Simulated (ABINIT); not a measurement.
# Run report: Cu, geometry relaxation

The run: geometry relaxation of Cu (P6₃/mmc, 2 atoms in the cell). Method and program: Kohn-Sham DFT of a periodic cell, PBE, JTH PAW PBE v2.0, no spin polarisation (ABINIT 10.8.3).

The structure derives from a Materials Project entry. The input holds or restrains some coordinates.

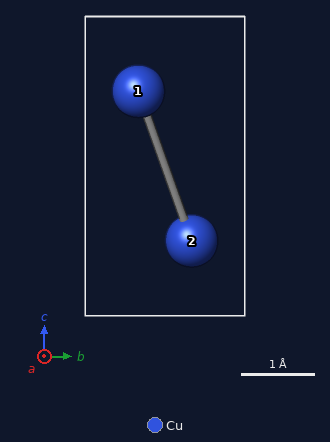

The input geometry (ball-and-stick view of the cell of the calculation, along the a axis; atoms are numbered from 1 in the order of the input). An atom can appear more than once, as a periodic image.

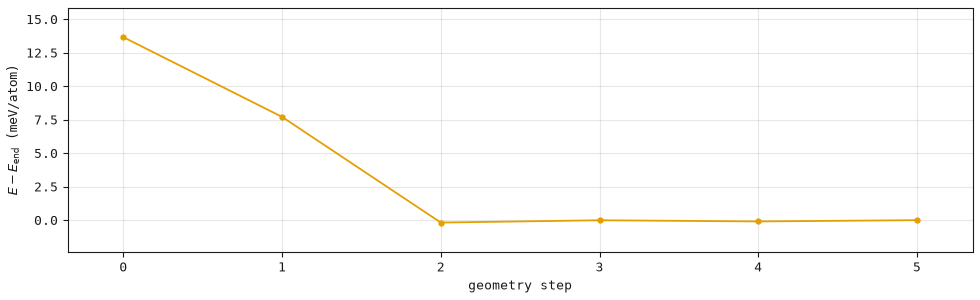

Progress of the restrained relaxation, step by step (steps are counted from 0).

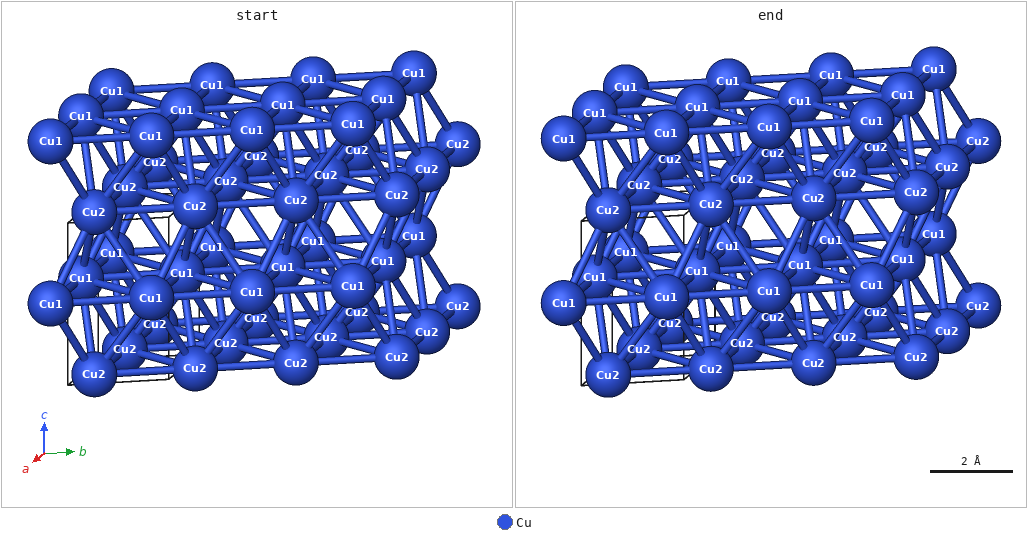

Before (left) and after (right) the restrained relaxation, at one scale (ball-and-stick view of the cell of the calculation, repeated 3 × 4 × 2, seen slightly off an axis). No atom moves by more than 0.005 Å relative to the cell. The volume changes by +5.2 %, with a = b 2.534 → 2.581 Å (+1.8 %), c 4.113 → 4.172 Å (+1.4 %). Among the contacts that change: Cu1–Cu1 2.534 → 2.581 Å, Cu1–Cu2 2.524 → 2.563 Å. The space group stays P6_3/mmc (No. 194). The energy falls by 13.7 meV per atom in 5 geometry steps. All forces vanish by symmetry, so only the cell relaxes. (Atoms are counted from 1 in the order of the input.)

These pictures come from the run below.

### Input file
```python
import json, os
import numpy as np
from ase.constraints import FixSymmetry
from ase.optimize import BFGS
from ase.filters import FrechetCellFilter
from ase.units import GPa
from ase.calculators.abinit import Abinit, AbinitProfile
from ase import Atoms

atoms = Atoms(['Cu', 'Cu'],
              cell=[[2.5340966698, 0.0, 0.0], [-1.2670483349, 2.1945920917, 0.0], [0.0, 0.0, 4.112571]],
              scaled_positions=[[0.6666666667, 0.3333333333, 0.75], [0.3333333333, 0.6666666667, 0.25]],
              pbc=True)

profile = AbinitProfile(command='abinit', pp_paths=[os.path.abspath('pseudos')])
params = dict(
    pps='pawxml', xc='PBE',
    chksymtnons=0,
    tolsym=1e-05,
    ecut=707.496,
    pawecutdg=1306.1465,
    pawxcdev=0,
    kptopt=1,
    ngkpt=[8, 8, 5],
    nshiftk=1,
    shiftk=[0.0, 0.0, 0.0],
    ixc=11,
    nband=23,
    occopt=3,
    tsmear=0.05,
    nstep=100,
    tolvrs=1e-09,
    prtwf=0,
    prtden=0,
    ecutsm=0.5,
)

atoms.calc = Abinit(profile=profile, directory='run', **params)
atoms.set_constraint(FixSymmetry(atoms, symprec=1e-4))
opt = BFGS(FrechetCellFilter(atoms), trajectory='opt.traj')
converged = opt.run(fmax=0.02, steps=30)
print('converged', converged)
print('cell (A)', np.round(atoms.cell[:], 5).tolist())
energy = atoms.get_potential_energy()
forces = atoms.get_forces()
stress = atoms.get_stress()
print(f'energy {energy:.6f} eV')
print('forces (eV/A)')
print(np.round(forces, 5))
print('stress (GPa, Voigt, tension positive)', np.round(stress / GPa, 4))
json.dump(dict(energy=energy, forces=forces.tolist(), stress=stress.tolist(), cell=atoms.cell.tolist(), frac=atoms.get_scaled_positions(wrap=False).tolist()), open('results.json', 'w'))
```

### File abinit.in
```
chksymtnons 0
ecut 707.496 eV
ecutsm 0.5
ixc 11
kptopt 1
natom 2
nband 23
ngkpt
8 8 5
nshiftk 1
nsppol 1
nstep 100
occopt 3
pawecutdg 1306.1465 eV
pawxcdev 0
prtden 0
prtwf 0
shiftk
0.0 0.0 0.0
tolsym 1e-05
tolvrs 1e-09
tsmear 0.05 eV
#Definition of the unit cell
acell
1.00000000000000 1.00000000000000 1.00000000000000 Angstrom
rprim
2.58092774111379 0.00000000000000 0.00000000000000
-1.29046387055690 2.23514898913653 -0.00000000000000
0.00000000000000 -0.00000000000000 4.17176103367289
chkprim 0 # Allow non-primitive cells
#Definition of the atom types
ntypat 1
znucl 29
#Enumerate different atomic species
typat
 1 1
pseudos "./pseudos/Cu.GGA_PBE-JTH.xml"
#Definition of the atoms
xcart
2.43862329088387 1.40793981316231 5.91261436206010
0.00000000024386 2.81587962646541 1.97087145402003
chkexit 1 # abinit.exit file in the running directory terminates after the current SCF
```

Run as:
```bash
python run.py
```

### Output
```
Step          Energy          fmax
BFGS:    0   -10773.648356        0.564434
BFGS:    1   -10773.660263        0.432154
BFGS:    2   -10773.676046        0.026764
BFGS:    3   -10773.675703        0.024129
BFGS:    4   -10773.675878        0.024531
BFGS:    5   -10773.675689        0.017819
converged True
cell (A) [[2.58093, 0.0, 0.0], [-1.29046, 2.23515, -0.0], [0.0, -0.0, 4.17176]]
energy -10773.675689 eV
forces (eV/A)
[[0. 0. 0.]
 [0. 0. 0.]]
stress (GPa, Voigt, tension positive) [ 0.0631  0.0631  0.2373 -0.     -0.      0.    ]
```

### Trajectory as extended XYZ (Å, eV, eV/Å), 6 frames, from step=0 to step=5
```
2
Lattice="2.5341 0.0000 0.0000 -1.2670 2.1946 0.0000 0.0000 0.0000 4.1126" Properties=species:S:1:pos:R:3:forces:R:3 step=0 energy=-10773.64836
Cu    1.2670    0.7315    3.0844    0.0000   0.0000   0.0000
Cu    0.0000    1.4631    1.0281    0.0000   0.0000   0.0000
2
Lattice="2.5443 0.0000 0.0000 -1.2722 2.2035 0.0000 0.0000 0.0000 4.1276" Properties=species:S:1:pos:R:3:forces:R:3 step=1 energy=-10773.66026
Cu    1.2722    0.7345    3.0957    0.0000   0.0000   0.0000
Cu    0.0000    1.4690    1.0319    0.0000   0.0000   0.0000
2
Lattice="2.5772 0.0000 0.0000 -1.2886 2.2319 0.0000 0.0000 0.0000 4.1746" Properties=species:S:1:pos:R:3:forces:R:3 step=2 energy=-10773.67605
Cu    1.2886    0.7440    3.1309    0.0000   0.0000   0.0000
Cu    0.0000    1.4880    1.0436    0.0000   0.0000   0.0000
2
Lattice="2.5786 0.0000 0.0000 -1.2893 2.2332 0.0000 0.0000 0.0000 4.1755" Properties=species:S:1:pos:R:3:forces:R:3 step=3 energy=-10773.67570
Cu    1.2893    0.7444    3.1316    0.0000   0.0000   0.0000
Cu    0.0000    1.4888    1.0439    0.0000   0.0000   0.0000
2
Lattice="2.5794 0.0000 0.0000 -1.2897 2.2339 0.0000 0.0000 0.0000 4.1748" Properties=species:S:1:pos:R:3:forces:R:3 step=4 energy=-10773.67588
Cu    1.2897    0.7446    3.1311    0.0000   0.0000   0.0000
Cu    0.0000    1.4892    1.0437    0.0000   0.0000   0.0000
2
Lattice="2.5809 0.0000 0.0000 -1.2905 2.2351 0.0000 0.0000 0.0000 4.1718" Properties=species:S:1:pos:R:3:forces:R:3 step=5 energy=-10773.67569
Cu    1.2905    0.7450    3.1288    0.0000   0.0000   0.0000
Cu    0.0000    1.4901    1.0429    0.0000   0.0000   0.0000
```

### Results in brief

| quantity | value |
| --- | --- |
| outcome | converged under the restraints of the input |
| space group (tolerance 0.01 Å) | P6₃/mmc (194) |
| electrons treated | 38 |
| free energy | −10773.6761 eV |
| gap on the k-point mesh | none (metallic) |
| pressure | −0.12 GPa |
| final volume | 24.07 Å³ |
| largest force (length of the vector) at the end, held atoms and coordinates included | under 0.001 eV/Å |
| final cell | a = 2.581 Å, b = 2.581 Å, c = 4.172 Å, α = 90.00°, β = 90.00°, γ = 120.00° |
| hardware | 1 thread of Arm Neoverse V2, 24 GiB of memory available, shared host |
| wall time | 2.2 min |
| peak memory | 0.11 GiB |
